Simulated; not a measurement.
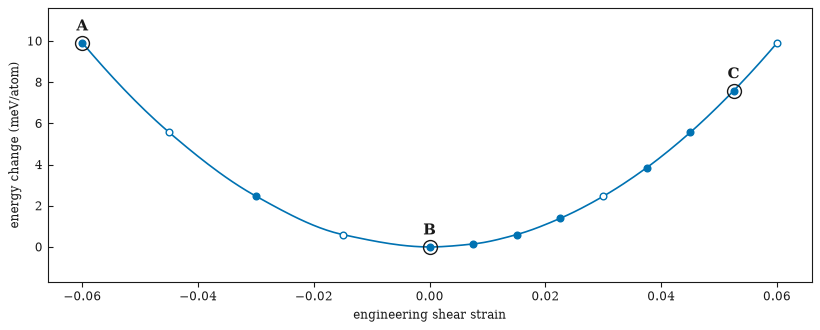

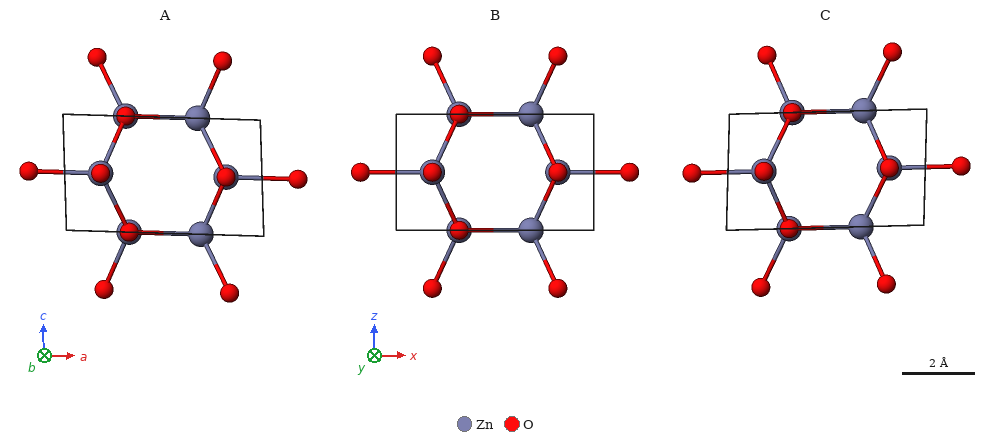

A scan of solid ZnO (P4_2/mnm): the cell is strained in shear in the xz plane, with the atoms kept at their fractional coordinates. x, y and z are the Cartesian axes of the input. The lettered frames are marked on the plot. Hollow markers are points alike by symmetry, not computed again. The picture is a ball-and-stick view of the cell of the calculation, seen along the b axis.

Theory: DFT PBEsol, scalar-relativistic, plane waves, PAW. (plane-wave cutoff 420 eV; k-point mesh 6 × 6 × 8; occupations gaussian; smearing width 0.05 eV; no spin polarisation). Energies (free energies at the smearing named) are counted from the relaxed crystal.

**Describe the profile.**

The lowest computed point lies at the strain 0.00 (0.0 meV/atom). At the ends of the scan the energy is 9.9 meV/atom (−0.06) and 9.9 meV/atom (0.06). The curvature at zero strain, (1/V) d²E/dε², is about 69 GPa; it is C₅₅ with clamped ions. The distortion takes the space group from P4_2/mnm to P2_1/c. At the strain −0.06 the cell of the drawing goes a 5.513 → 5.516 Å, c 3.242 → 3.244 Å, β 90.0° → 93.4°.

Cost: 9 of the runs behind this (PBEsol single point; inputs of 8 atoms) took 9.8 to 18 s of wall time each (median 14 s), on 2 threads of Intel Xeon at 2.7 GHz. Launch command: `dft run input.yaml --threads 2 --pin off --max-ram 5120MiB --backend cpu --events-out ev --progress --plain --runs-dir out`. The hosts were shared, and the program was a development build.
